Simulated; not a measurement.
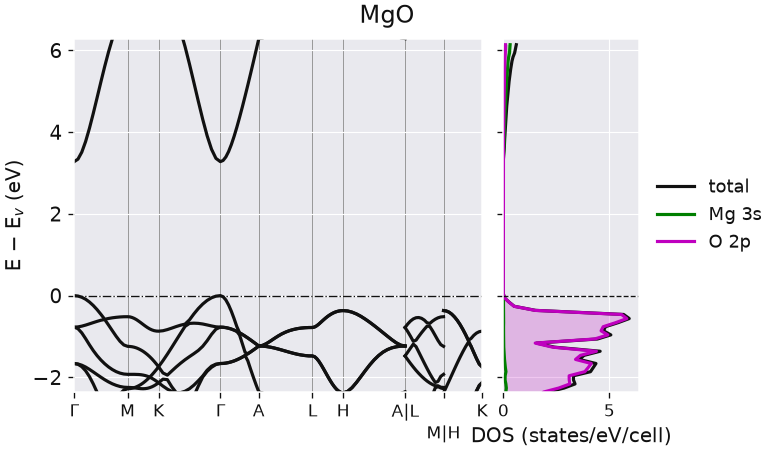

Band structure and density of states of MgO, space group P6_3/mmc (No. 194), 4 atoms in the cell. DFT PBE, scalar-relativistic, plane waves, PAW, no spin polarisation, 9×9×6 k mesh, 420 eV cutoff, Gaussian smearing of 0.02 eV. Energies are counted from the top of the valence band. The partial curves are projected on Löwdin-orthogonalised atomic shells.

The material is gapped. The gap along this path is 3.28 eV and direct: both edges lie at Γ. The top valence level at Γ is a single band, not degenerate (spin aside). By projected weight, the top eV of the valence band is O 2p almost alone. The tallest peak in the window is at −0.6 eV; by projected weight it is O 2p almost alone.

The PBE single point behind this (4 atoms in its input) took 48 s on one thread of Intel Xeon Platinum 8375C (Ice Lake). The host was shared, and the program was a development build.
